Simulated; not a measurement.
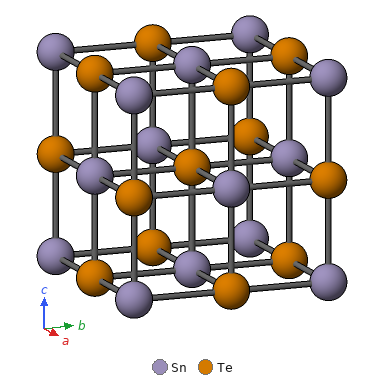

System: SnTe, space group Fm-3m (No. 225). The picture shows the conventional cell.

Starting cell:
```cif
data_structure
_symmetry_space_group_name_H-M 'P 1'
_symmetry_Int_Tables_number 1
_cell_length_a 4.5347
_cell_length_b 4.5347
_cell_length_c 4.5347
_cell_angle_alpha 60.000
_cell_angle_beta 60.000
_cell_angle_gamma 60.000
_cell_volume 65.94
loop_
_atom_site_label
_atom_site_type_symbol
_atom_site_fract_x
_atom_site_fract_y
_atom_site_fract_z
_atom_site_occupancy
Sn1 Sn 0.00000 0.00000 0.00000 1
Te1 Te 0.50000 0.50000 0.50000 1
```

Calculation: third-order Birch-Murnaghan fit to density functional energies at scaled volumes of the given relaxed cell, shape and atoms relaxed at each volume (as far as symmetry leaves them free); energies count from the fitted minimum; plane waves with PAW datasets, Γ-centred k mesh. Level: PBE, no spin polarisation.

wave cutoff 420 eV; k mesh 10×10×10; occupations Gaussian; smearing width 0.01 eV.

Predict the energy above the minimum and pressure against volume. The volume takes the values 30.990, 31.979, 32.968, 33.957, 34.946 Å³/atom.

A third-order Birch–Murnaghan fit gives V0 = 32.93 Å³/atom, B0 = 40 GPa and B′ = 3.9. The energy above the minimum is 15.8 meV/atom at volume 30.990 Å³/atom and 14.0 meV/atom at 34.946 Å³/atom; the lowest computed point is at volume 32.968 Å³/atom (0.0 meV/atom), and no other minimum shows. The pressure falls from 2.77 GPa at volume 30.990 Å³/atom to −2.11 GPa at 34.946 Å³/atom, and changes sign near 32.94 Å³/atom.

```
volume (Å³/atom)  energy above the minimum (meV/atom)  pressure (GPa)
          30.990                                 15.8            2.77
          31.979                                  3.6            1.22
          32.968                                  0.0           -0.04
          33.957                                  3.8           -1.16
          34.946                                 14.0           -2.11
```

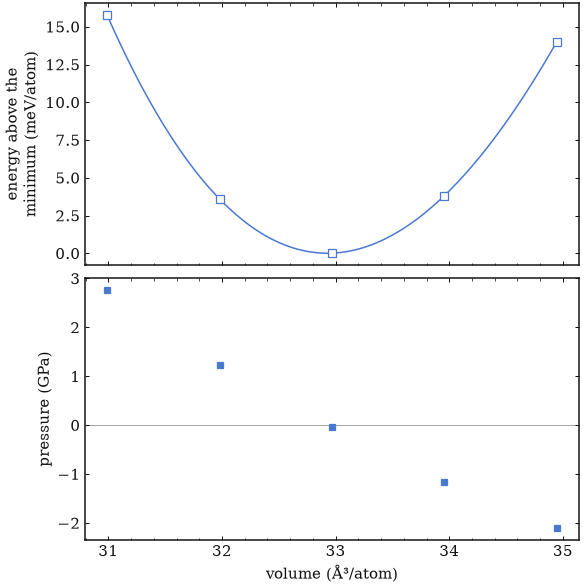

Caveats: a crossing between the sampled k points may be missed.

Wall times with 2 atoms in the input, where recorded: PBE single point (4 runs), 5.8 to 8.1 s each on one thread of Intel Xeon at 2.5 GHz (Skylake/Cascade Lake); PBE cell relaxation, 14 s on one thread of Arm Neoverse V2. Launch command: `dft run input.yaml --threads 1 --pin off --max-ram 2560MiB --backend cpu --events-out ev --progress --plain --runs-dir out`. The times give a sense of scale, and aren't a controlled comparison. The hosts were shared, and the program was a development build.
